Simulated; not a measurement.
# AlGaAs2 (R3m): notebook

One crystal, AlGaAs2, is run at these levels: LDA, r2SCAN; tasks: band structure, single point, equation of state.

Everything below comes from runs of the program. Logs are shortened: lines on timing, memory, paths and dates and some standing lists are left out, and cuts for length are marked.

## (1) The crystal as given

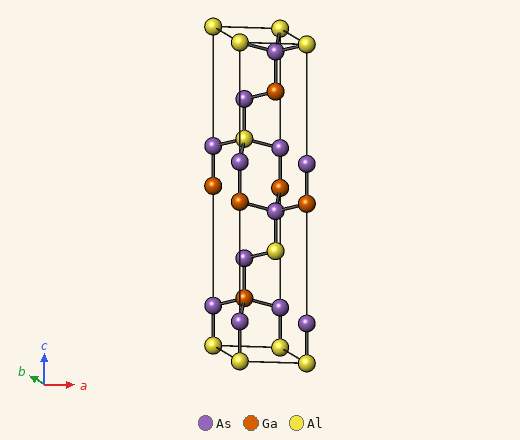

The structure, seen slightly off an axis (arsenic purple, gallium orange, aluminium yellow).

The cell comes from a database or a generator and needn't be the stable form of this composition.

## (2) Band structure, LDA

input.yaml reads:

```yaml
crystal:
  lattice:
    - [2.0056614335, 1.1579691685, 6.5458783057]
    - [-2.0056614335, 1.1579691685, 6.5458783057]
    - [0.0, -2.3159383371, 6.5458783057]
  atoms:
    - { symbol: As, position: [0.37473107, 0.37473107, 0.37473107] }
    - { symbol: As, position: [0.87515576, 0.87515576, 0.87515576] }
    - { symbol: Ga, position: [0.49987105, 0.49987105, 0.49987105] }
    - { symbol: Al, position: [0.00024112, 0.00024112, 0.00024112] }
hamiltonian:
  xc: lda
  pseudopotentials: { kind: paw }
kpoints:
  mp_grid: { grid: [8, 8, 8] }
  band_path:
    path:
      - [[0.0, 0.0, 0.0], [0.5, 0.0, 0.0], [0.5, 0.1875291921, -0.1875291921]]
      - [[0.8124708079, 0.5, 0.1875291921], [0.5, 0.5, 0.5], [0.0, 0.0, 0.0], [0.3437645961, 0.0, -0.3437645961]]
      - [[0.6562354039, 0.3437645961, 0.0], [0.5, 0.5, 0.0], [0.6562354039, 0.6562354039, 0.1875291921], [0.5, 0.5, 0.5]]
      - [[0.5, 0.0, 0.0], [0.8124708079, 0.3437645961, 0.3437645961]]
    npoints: 14
scf:
  occupations: { method: fermi_dirac, width: 0.05 }
  n_extra_bands: 10
output:
  forces: true
  stress: true
  eigenvalues: true
  fatbands: true
```

Potentials or basis: built-in PAW.

Command:

```
dft run input.yaml --threads 2 --pin off --max-ram 5632MiB --backend cpu --events-out ev --progress --plain --runs-dir out
```

What it wrote:

```text
Warning: RAYON_NUM_THREADS=2 ignored (pool sized by the plan → 2); use --threads N
basis.fft_grid_basis auto: the FFT boxes are laid along the combinations [[1, 0, -1], [0, 1, -1], [0, 0, 1]] of the cell's own vectors, 4.011, 4.011 and 6.943 Å long. The dense box has 27×27×48 points. Along the cell's own vectors, as sized, it would have 48×48×48, 3.16 times as many. Of the 6 symmetry operations that the crystal satisfies within crystal.symmetry.tolerance (time reversal apart; of a slab, those that keep its plane) the dense box along the cell's own vectors carries 6, and the one as laid loses 4 of those. basis.fft_grid_basis: typed keeps the cell's own vectors: state it where this run's energies or levels are differenced outside the engine with another run's, or held beside a run that keeps those vectors.
scf.n_extra_bands = 10 over 23 filled bands (N_el = 46.0): the run solves 33 bands
Engine: dft, x86_64-unknown-linux-gnu
Pseudopotentials: kind: paw
Pseudopotential: As, paw, valence charge 15, recommended cutoff 420 eV (normal), As.paw
Pseudopotential: Ga, paw, valence charge 13, recommended cutoff 420 eV (normal), Ga.paw
Pseudopotential: Al, paw, valence charge 3, recommended cutoff 420 eV (normal), Al.paw
Functional definition: SPW92
  exchange = slater_x
  correlation = pw_c
Crystal: 4 atoms, lattice volume = 91.217 Å³
Basis set: ecut = 420 eV, 1779 PW (Γ), FFT grids on a1−a3, a2−a3, a3
Bands: 33, of which v1, the nominal top of the filled ones, is band 23 counted from 1 (22 counted from 0)
Symmetry: 6 space group operations
Space group: R3m (ITA 160), of the structure as read, at distance tolerance 4.5e-5 Å
k-points: 65 of 512 (time reversal used)
Non-local potential: As, projectors of the file, l = 0: 2, l = 1: 2, l = 2: 3, l = 3: 1
Non-local potential: Ga, projectors of the file, l = 0: 2, l = 1: 2, l = 2: 3, l = 3: 1
Non-local potential: Al, projectors of the file, l = 0: 2, l = 1: 2, l = 2: 1
PAW form: soft (Blöchl's): semilocal exchange-correlation on the pseudo side does not see the compensation charge
PAW frozen core: As, regenerated for the run's functional, and the local potential with it (the file was generated under x = pbe(κ = 0.804, μ = 0.2195149727645171), c = pbe(β = 0.06672455060314922))
PAW frozen core: Ga, regenerated for the run's functional, and the local potential with it (the file was generated under x = pbe(κ = 0.804, μ = 0.2195149727645171), c = pbe(β = 0.06672455060314922))
PAW frozen core: Al, regenerated for the run's functional, and the local potential with it (the file was generated under x = pbe(κ = 0.804, μ = 0.2195149727645171), c = pbe(β = 0.06672455060314922))
PAW one-centre angular grid: As, 590 points (default); XC on 64 Gauss nodes
PAW one-centre angular grid: Ga, 590 points (default); XC on 64 Gauss nodes
PAW one-centre angular grid: Al, 110 points (default); XC on 64 Gauss nodes
Initial density: superposition of atomic densities (neutral atoms: chi_scale 0, normalization atom), corrected by the library's trained network
Initial wavefunctions: pseudopotential atomic-orbital guess
Functional: x = slater, c = lda
SCF iter   1: F=—  HF=-13768.759798 eV  |F-HF|=—  |Δ(HF+E_count)|=         —  Δρ=4.60e-3  dr2=1.66e-2  ethr=1.77e-3  ⟨swp⟩=6.2  Hψ=9584  notcnv=0  defer=22
preconditioner: auto → Resta (q_TF=auto, 2.434 Å⁻¹)  ε∞=2.9  [insulator: Δε(μ)=0.646 eV  Ē_g=14.497 eV  σ=0.050 eV  W_gap=1.00  n_scr=28 (ndim 8)  ℏωp=19.8 eV  f_vac=0.039  D(μ)=0.00/eV (n_scr^D=0)  ε∞_Penn≈2.9]
SCF iter   2: F=—  HF=-13768.754699 eV  |F-HF|=—  |Δ(HF+E_count)|=   5.10e-3  Δρ=2.61e-3  dr2=3.61e-3  ethr=3.60e-5  ⟨swp⟩=1.2  Hψ=2689  notcnv=0  defer=121
SCF iter   3: F=—  HF=-13768.754346 eV  |F-HF|=—  |Δ(HF+E_count)|=   3.53e-4  Δρ=7.08e-4  dr2=4.86e-4  ethr=7.86e-6  ⟨swp⟩=2.0  Hψ=2266  notcnv=0  defer=121
SCF iter   4: F=—  HF=-13768.754124 eV  |F-HF|=—  |Δ(HF+E_count)|=   2.22e-4  Δρ=2.43e-4  dr2=5.45e-5  ethr=1.06e-6  ⟨swp⟩=2.0  Hψ=2778  notcnv=0  defer=121
SCF iter   5: F=—  HF=-13768.754119 eV  |F-HF|=—  |Δ(HF+E_count)|=   5.27e-6  Δρ=7.30e-5  dr2=5.85e-6  ethr=1.18e-7  ⟨swp⟩=2.0  Hψ=2258  notcnv=0  defer=121
SCF iter   6: F=—  HF=-13768.754121 eV  |F-HF|=—  |Δ(HF+E_count)|=   1.72e-6  Δρ=1.52e-5  dr2=3.25e-7  ethr=1.27e-8  ⟨swp⟩=3.0  Hψ=3103  notcnv=0  defer=121
SCF iter   7: F=-13768.754120 eV  HF=-13768.754120 eV  |F-HF|=4.24e-9  |Δ(HF+E_count)|=   1.52e-7  Δρ=6.39e-6  dr2=3.18e-8  ethr=2.17e-10  ⟨swp⟩=8.9  Hψ=10707  notcnv=0
SCF 1 converged in 7 iterations: F = -13768.754120 eV  dr2 = 3.18e-8
NSCF: frozen V_eff on 130 k-points
SCF converged after 7 iterations
Free energy (F): -13768.754120 eV
Harris-Foulkes:  -13768.754120 eV  (|F-HF|=4.24e-9)
Internal energy: -13768.754113 eV  (E = F + TS)
E sigma→0 (E₀):  -13768.754117 eV
Entropy (-TS):   -0.000007 eV (-0.002 meV/atom)
Fermi energy:    7.290248 eV
--- Per-component energies (eV) ---
  E_band       = -606.776567
  E_kinetic    = 347.061942
  E_local      = -6415.891703  (includes V_loc(G=0)·N_el)
  E_nonlocal   = -892.585044
  E_hartree    = 3283.659509
  E_xc         = -266.018921
  E_vxc        = -247.064616  (∫ρ·V_xc dr)
  E_paw        = -5864.400438  (= ΣΔE_a)
  E_vpaw       = 34.376433  (= ΣTr[D̂ρ^β])
  E_aug_tail   = -0.000133  (compensation charges beyond the density's cutoff)
  E_ewald      = -3966.513982
  E_core_change = 5.934657  (= ΣΔE_core)
  E_smearing   = -0.000007  (= −TS)
  E_closure    = -0.000000  (closes the sum)
  Σ components = -13768.754120   (vs F -13768.754120, Δ=0.00e0)
--- Forces (eV/Å), atoms counted from 1 ---
  atom   1  As     0.00000000    -0.00000000     0.05192783
  atom   2  As     0.00000000     0.00000000    -0.06128897
  atom   3  Ga     0.00000000     0.00000000    -0.01299912
  atom   4  Al     0.00000000    -0.00000000     0.02236540
  max |Σ_I F_I| component: 5.13e-6 eV/Å
--- Stress (GPa, compression-positive) ---
       -2.037434       0.000000       0.000000
        0.000000      -2.037434      -0.000000
       -0.000000      -0.000000      -2.008098
  P = ⅓ Tr σ = -2.0277 GPa (-20.277 kbar)
--- Band table (eV; the first three rows and the last of 65) ---
  k-point 0: bands = ["-28.0891", "-28.0891", "-28.0666", "-28.0649", "-28.0649", "-27.9355", "-27.9230", "-27.9230", "-27.9049", "-27.9049", "-7.8199", "-7.7714", "-7.7714", "-7.7081", "-7.7081", "-5.4112", "-3.8236", "0.7952", "5.9081", "5.9081", "6.8809", "6.9071", "6.9071", "7.5949", "8.6676", "10.8642", "10.8642", "10.8678", "11.5038", "11.5038", "14.4700", "14.8176", "16.3708"]
  k-point 1: bands = ["-28.0891", "-28.0889", "-28.0665", "-28.0650", "-28.0649", "-27.9354", "-27.9231", "-27.9230", "-27.9050", "-27.9048", "-7.8206", "-7.7755", "-7.7676", "-7.7101", "-7.7077", "-5.2580", "-3.7301", "0.9045", "4.8199", "5.3943", "5.7220", "6.5526", "6.6272", "8.8511", "9.5695", "10.5836", "11.2589", "11.3849", "11.4493", "12.0288", "14.8742", "15.1315", "15.6866"]
  k-point 2: bands = ["-28.0891", "-28.0884", "-28.0663", "-28.0651", "-28.0649", "-27.9351", "-27.9233", "-27.9230", "-27.9050", "-27.9043", "-7.8284", "-7.7786", "-7.7589", "-7.7147", "-7.7062", "-4.8227", "-3.5016", "1.0982", "3.4689", "3.6819", "5.3599", "5.8994", "5.8995", "9.3261", "9.8235", "10.5557", "12.3308", "12.3887", "12.5645", "13.3113", "14.0202", "14.6393", "15.3514"]
  k-point 64: bands = ["-28.0891", "-28.0891", "-28.0666", "-28.0649", "-28.0649", "-27.9355", "-27.9230", "-27.9230", "-27.9050", "-27.9050", "-7.8211", "-7.7715", "-7.7715", "-7.7080", "-7.7080", "-4.9339", "-4.6098", "2.7873", "3.4462", "6.1853", "6.1853", "6.4617", "6.4617", "8.3876", "9.1357", "11.5205", "11.5205", "11.6742", "11.6742", "12.6239", "13.2396", "15.2755", "15.2755"]
```

Run time: 16 s. Hardware: 2 threads of Intel Xeon 6975P-C (Granite Rapids), shared host; peak memory 0.48 GiB.

Results:

- Free energy: -13768.7541 eV
- Pressure: -2.0 GPa
- Largest force: 0.061 eV/Å
- Band gap on the k mesh: 0.69 eV, direct
- Band gap along the path: 0.69 eV, direct

Forces on the atoms (eV/Å):
```
As   0.000  0.000  0.052
As   0.000  0.000 -0.061
Ga   0.000  0.000 -0.013
Al   0.000  0.000  0.022
```

Levels at the corners of the path, in eV from the valence-band top:
| point | band 20 | band 21 | band 22 | band 23 | band 24 | band 25 | band 26 | band 27 |
| --- | --- | --- | --- | --- | --- | --- | --- | --- |
| Γ | -1.00 | -0.03 | 0.00 | 0.00 | 0.69 | 1.76 | 3.96 | 3.96 |
| L | -3.08 | -2.88 | -1.87 | -1.77 | 2.20 | 2.36 | 4.77 | 4.91 |
| B1 | -3.53 | -3.46 | -1.93 | -1.89 | 2.31 | 2.81 | 5.33 | 5.59 |
| B | -3.53 | -3.46 | -1.93 | -1.89 | 2.31 | 2.81 | 5.33 | 5.59 |
| Z | -0.72 | -0.72 | -0.45 | -0.45 | 1.48 | 2.23 | 4.61 | 4.61 |
| Γ | -1.00 | -0.03 | 0.00 | 0.00 | 0.69 | 1.76 | 3.96 | 3.96 |
| X | -3.74 | -3.32 | -2.10 | -1.81 | 2.18 | 3.67 | 4.22 | 5.71 |
| Q | -3.74 | -3.32 | -2.10 | -1.81 | 2.18 | 3.67 | 4.22 | 5.71 |
| F | -2.41 | -2.41 | -0.98 | -0.98 | 1.16 | 1.38 | 2.09 | 4.60 |
| P1 | -2.51 | -2.33 | -1.67 | -1.11 | 1.47 | 1.87 | 2.43 | 4.41 |
| Z | -0.72 | -0.72 | -0.45 | -0.45 | 1.48 | 2.23 | 4.61 | 4.61 |
| L | -3.08 | -2.88 | -1.87 | -1.77 | 2.20 | 2.36 | 4.77 | 4.91 |
| P | -2.51 | -2.33 | -1.67 | -1.11 | 1.47 | 1.87 | 2.43 | 4.41 |

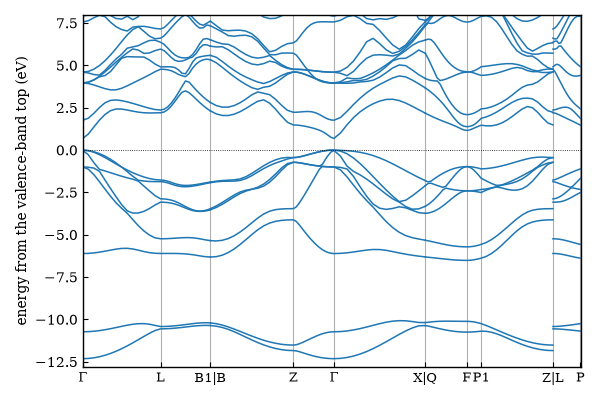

Bands along the path. Deeper bands lie below the picture.

## (3) Single point, LDA, 21.44 Å³/atom (volume scaled by 0.94)

input.yaml reads:

```yaml
crystal:
  lattice:
    - [1.964718079, 1.1343305118, 6.4122514576]
    - [-1.964718079, 1.1343305118, 6.4122514576]
    - [0.0, -2.2686610237, 6.4122514576]
  atoms:
    - { symbol: As, position: [0.37473107, 0.37473107, 0.37473107] }
    - { symbol: As, position: [0.87515576, 0.87515576, 0.87515576] }
    - { symbol: Ga, position: [0.49987105, 0.49987105, 0.49987105] }
    - { symbol: Al, position: [0.00024112, 0.00024112, 0.00024112] }
hamiltonian:
  xc: lda
  pseudopotentials: { kind: paw }
kpoints:
  mp_grid: { grid: [8, 8, 8] }
scf:
  occupations: { method: fermi_dirac, width: 0.05 }
output:
  forces: true
  stress: true
  eigenvalues: true
```

Potentials or basis: built-in PAW.

Command:

```
dft run input.yaml --threads 2 --pin off --max-ram 5632MiB --backend cpu --events-out ev --progress --plain --runs-dir out
```

What it wrote:

```text
Warning: RAYON_NUM_THREADS=2 ignored (pool sized by the plan → 2); use --threads N
basis.fft_grid_basis auto: the FFT boxes are laid along the combinations [[1, 0, -1], [0, 1, -1], [0, 0, 1]] of the cell's own vectors, 3.929, 3.929 and 6.802 Å long. The dense box has 27×27×48 points. Along the cell's own vectors, as sized, it would have 48×48×48, 3.16 times as many. Of the 6 symmetry operations that the crystal satisfies within crystal.symmetry.tolerance (time reversal apart; of a slab, those that keep its plane) the dense box along the cell's own vectors carries 6, and the one as laid loses 4 of those. basis.fft_grid_basis: typed keeps the cell's own vectors: state it where this run's energies or levels are differenced outside the engine with another run's, or held beside a run that keeps those vectors.
Engine: dft, x86_64-unknown-linux-gnu
Pseudopotentials: kind: paw
[... 69 lines left out ...]
--- Band table (eV; the first three rows and the last of 65) ---
  k-point 0: bands = ["-27.3581", "-27.3581", "-27.3348", "-27.3314", "-27.3314", "-27.1952", "-27.1812", "-27.1812", "-27.1622", "-27.1622", "-7.1531", "-7.0907", "-7.0907", "-7.0147", "-7.0147", "-5.0435", "-3.2791", "1.2608", "6.6120", "6.6120", "7.6546", "7.6816", "7.6816", "8.7340", "9.7648", "11.6994", "11.6994", "11.7041"]
  k-point 1: bands = ["-27.3581", "-27.3578", "-27.3347", "-27.3315", "-27.3314", "-27.1950", "-27.1813", "-27.1812", "-27.1622", "-27.1619", "-7.1538", "-7.0963", "-7.0859", "-7.0173", "-7.0143", "-4.8766", "-3.1766", "1.3892", "5.4737", "6.2020", "6.4094", "7.2939", "7.3837", "9.9048", "10.6432", "11.4181", "12.0739", "12.2608"]
  k-point 2: bands = ["-27.3581", "-27.3572", "-27.3343", "-27.3317", "-27.3314", "-27.1947", "-27.1815", "-27.1812", "-27.1622", "-27.1613", "-7.1632", "-7.1008", "-7.0752", "-7.0233", "-7.0124", "-4.4011", "-2.9233", "1.6401", "4.0098", "4.3825", "6.0176", "6.5900", "6.6103", "10.1727", "10.7280", "11.5363", "13.2524", "13.3213"]
  k-point 64: bands = ["-27.3581", "-27.3581", "-27.3348", "-27.3314", "-27.3314", "-27.1952", "-27.1812", "-27.1812", "-27.1622", "-27.1622", "-7.1555", "-7.0908", "-7.0908", "-7.0146", "-7.0146", "-4.5291", "-4.1580", "3.4461", "4.1012", "6.9015", "6.9015", "7.2058", "7.2058", "9.3991", "10.1426", "12.3769", "12.3769", "12.5472"]
```

Run time: 5.1 s. Hardware: 2 threads of Intel Xeon 6975P-C (Granite Rapids), shared host; peak memory 0.43 GiB.

What came out:

```
Free energy            : -13768.7478 eV
Pressure               : 2.7 GPa
Largest force          : 0.073 eV/Å
Band gap on the k mesh : 1.05 eV, direct
```

## (4) Single point, LDA, 21.89 Å³/atom (volume scaled by 0.96)

Changes to input.yaml since step 3:

```diff
@@ -2,5 +2,5 @@
   lattice:
-    - [1.964718079, 1.1343305118, 6.4122514576]
-    - [-1.964718079, 1.1343305118, 6.4122514576]
-    - [0.0, -2.2686610237, 6.4122514576]
+    - [1.9785545777, 1.142319018, 6.4574096458]
+    - [-1.9785545777, 1.142319018, 6.4574096458]
+    - [0.0, -2.2846380361, 6.4574096458]
   atoms:
@@ -21 +21,5 @@
   eigenvalues: true
+  write_density: true
+  write_potential: true
+  elf: true
+  volumetric_format: npy
```

Command:

```
dft run input.yaml --threads 2 --pin off --max-ram 5632MiB --backend cpu --events-out ev --progress --plain --runs-dir out
```

Wall time 6.2 s (2 threads of Intel Xeon 6975P-C (Granite Rapids), shared host); peak memory 0.44 GiB.

It converged, with:

* Free energy: -13768.7680 eV
* Pressure: 0.9 GPa
* Largest force: 0.069 eV/Å
* Band gap on the k mesh: 0.93 eV, direct

## (5) Single point, LDA, 22.35 Å³/atom (volume scaled by 0.98)

Changes to input.yaml since step 4:

```diff
@@ -2,5 +2,5 @@
   lattice:
-    - [1.9785545777, 1.142319018, 6.4574096458]
-    - [-1.9785545777, 1.142319018, 6.4574096458]
-    - [0.0, -2.2846380361, 6.4574096458]
+    - [1.9922002129, 1.1501973292, 6.5019449128]
+    - [-1.9922002129, 1.1501973292, 6.5019449128]
+    - [0.0, -2.3003946584, 6.5019449128]
   atoms:
@@ -21,5 +21 @@
   eigenvalues: true
-  write_density: true
-  write_potential: true
-  elf: true
-  volumetric_format: npy
```

Command:

```
dft run input.yaml --threads 2 --pin off --max-ram 5632MiB --backend cpu --events-out ev --progress --plain --runs-dir out
```

Run time: 4.5 s. Hardware: 2 threads of Intel Xeon 6975P-C (Granite Rapids), shared host; peak memory 0.43 GiB.

The run converged. Its results:

| Item | Value |
| --- | --- |
| Free energy | -13768.7694 eV |
| Pressure | -0.6 GPa |
| Largest force | 0.065 eV/Å |
| Band gap on the k mesh | 0.81 eV, direct |

## (6) Single point, LDA, 22.80 Å³/atom

Changes to input.yaml since step 5:

```diff
@@ -2,5 +2,5 @@
   lattice:
-    - [1.9922002129, 1.1501973292, 6.5019449128]
-    - [-1.9922002129, 1.1501973292, 6.5019449128]
-    - [0.0, -2.3003946584, 6.5019449128]
+    - [2.0056614335, 1.1579691685, 6.5458783057]
+    - [-2.0056614335, 1.1579691685, 6.5458783057]
+    - [0.0, -2.3159383371, 6.5458783057]
   atoms:
```

Potentials or basis: built-in PAW.

Command:

```
dft run input.yaml --threads 2 --pin off --max-ram 5632MiB --backend cpu --events-out ev --progress --plain --runs-dir out
```

Run time: 4.8 s. Hardware: 2 threads of Intel Xeon 6975P-C (Granite Rapids), shared host; peak memory 0.44 GiB.

It converged, with:

```yaml
Free_energy: -13768.7541 eV
Pressure: -2.0 GPa
Largest_force: 0.061 eV/Å
Band_gap_on_the_k_mesh: 0.69 eV, direct
```

## (7) Single point, LDA, 23.26 Å³/atom (volume scaled by 1.02)

Changes to input.yaml since step 6:

```diff
@@ -2,5 +2,5 @@
   lattice:
-    - [2.0056614335, 1.1579691685, 6.5458783057]
-    - [-2.0056614335, 1.1579691685, 6.5458783057]
-    - [0.0, -2.3159383371, 6.5458783057]
+    - [2.0189443466, 1.165638062, 6.5892297565]
+    - [-2.0189443466, 1.165638062, 6.5892297565]
+    - [0.0, -2.3312761241, 6.5892297565]
   atoms:
```

Command:

```
dft run input.yaml --threads 2 --pin off --max-ram 5632MiB --backend cpu --events-out ev --progress --plain --runs-dir out
```

Run time: 4 s. Hardware: 2 threads of Intel Xeon 6975P-C (Granite Rapids), shared host; peak memory 0.43 GiB.

The run converged. Its results:

```yaml
Free_energy: -13768.7238 eV
Pressure: -3.3 GPa
Largest_force: 0.057 eV/Å
Band_gap_on_the_k_mesh: 0.57 eV, direct
```

## (8) Single point, LDA, 23.72 Å³/atom (volume scaled by 1.04)

Changes to input.yaml since step 7:

```diff
@@ -2,5 +2,5 @@
   lattice:
-    - [2.0189443466, 1.165638062, 6.5892297565]
-    - [-2.0189443466, 1.165638062, 6.5892297565]
-    - [0.0, -2.3312761241, 6.5892297565]
+    - [2.0320547422, 1.1732073524, 6.6320181617]
+    - [-2.0320547422, 1.1732073524, 6.6320181617]
+    - [0.0, -2.3464147049, 6.6320181617]
   atoms:
@@ -21 +21,5 @@
   eigenvalues: true
+  write_density: true
+  write_potential: true
+  elf: true
+  volumetric_format: npy
```

Command:

```
dft run input.yaml --threads 2 --pin off --max-ram 5632MiB --backend cpu --events-out ev --progress --plain --runs-dir out
```

Wall time 6.3 s (2 threads of Intel Xeon 6975P-C (Granite Rapids), shared host); peak memory 0.46 GiB.

The run converged. Its results:

* Free energy: -13768.6802 eV
* Pressure: -4.4 GPa
* Largest force: 0.052 eV/Å
* Band gap on the k mesh: 0.45 eV, direct

## (9) Single point, LDA, 24.17 Å³/atom (volume scaled by 1.06)

Changes to input.yaml since step 8:

```diff
@@ -2,5 +2,5 @@
   lattice:
-    - [2.0320547422, 1.1732073524, 6.6320181617]
-    - [-2.0320547422, 1.1732073524, 6.6320181617]
-    - [0.0, -2.3464147049, 6.6320181617]
+    - [2.044998115, 1.1806802122, 6.6742614545]
+    - [-2.044998115, 1.1806802122, 6.6742614545]
+    - [0.0, -2.3613604244, 6.6742614545]
   atoms:
@@ -21,5 +21 @@
   eigenvalues: true
-  write_density: true
-  write_potential: true
-  elf: true
-  volumetric_format: npy
```

Potentials or basis: built-in PAW.

Command:

```
dft run input.yaml --threads 2 --pin off --max-ram 5632MiB --backend cpu --events-out ev --progress --plain --runs-dir out
```

It took 4.1 s on 2 threads of Intel Xeon 6975P-C (Granite Rapids), shared host; peak memory 0.45 GiB.

The run converged. Its results:

```
Free energy            : -13768.6246 eV
Pressure               : -5.4 GPa
Largest force          : 0.048 eV/Å
Band gap on the k mesh : 0.34 eV, direct
```

(Continued in part 2 of 2.)
